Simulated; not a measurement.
Take the following structure.

```
Al N
1.0
     4.20503    0.00000    0.00000
     0.00000    4.20503    0.00000
     0.00000    0.00000    4.20503
Al N
4 4
Direct
  0.00000 0.00000 0.00000
  0.00000 0.50000 0.50000
  0.50000 0.00000 0.50000
  0.50000 0.50000 0.00000
  0.75000 0.75000 0.25000
  0.75000 0.25000 0.75000
  0.25000 0.75000 0.75000
  0.25000 0.25000 0.25000
```

What crystal do these data define?

Answer. The formula is AlN. The symmetry is that of F-43m (No. 216), on a face-centred cubic lattice. The prototype is zinc blende (sphalerite type). It has 8 atoms to the cell (4 Al, 4 N). The coordination shell of Al holds four N in a tetrahedral arrangement at 1.82 Å. N bonds to four Al in a tetrahedral arrangement at 1.82 Å. The bonds build a three-dimensional framework.

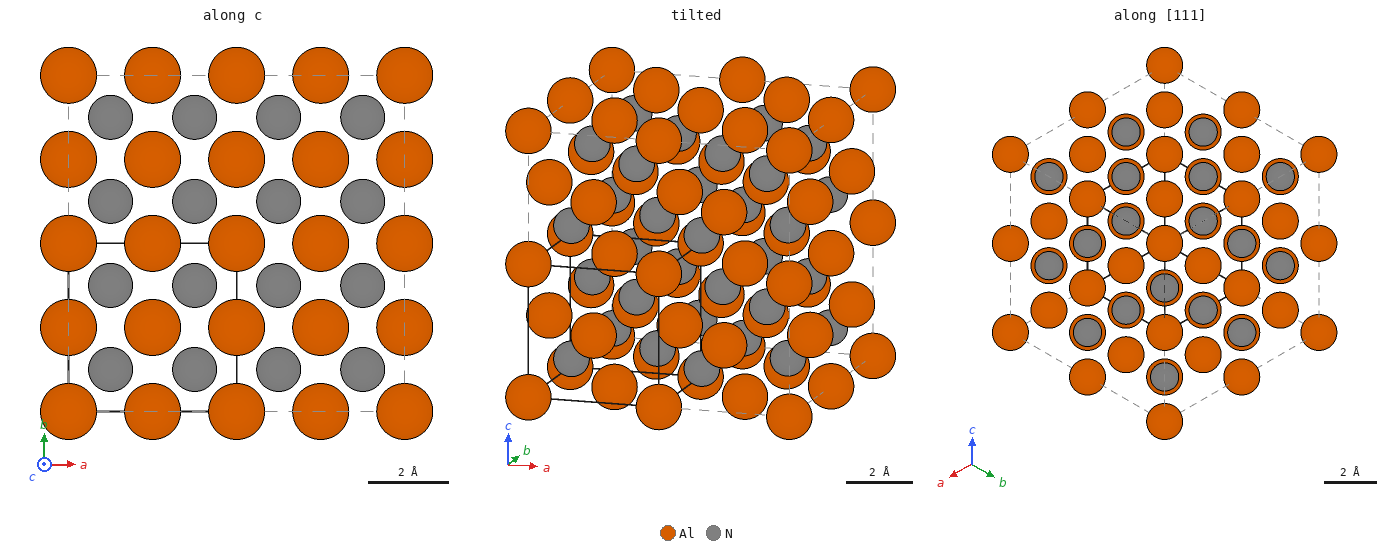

Crystal structure, spheres-only style, seen along the c axis, slightly off an axis and along [111]. Shown are 2×2×2 repeats of the conventional unit cell, one of them outlined in solid lines.

Provenance: a structure listed in the Materials Project. Later steps of the study changed the cell or its atoms. A calculation with the program used it as input.

At this level of theory the cell isn't at rest (compressed, at 35 GPa), so its distances can differ from those at equilibrium, the more so the softer the solid.

Time and hardware: the PBE single point behind this (4 atoms in its input) needed 1.8 s (wall time) on one thread of Intel Xeon Platinum 8375C (Ice Lake), with a peak memory of 0.34 GiB. Launch command: `dft run input.yaml --threads 1 --pin off --max-ram 2560MiB --backend cpu --events-out ev --progress --plain --runs-dir out`. The host was shared, and the program was a development build.
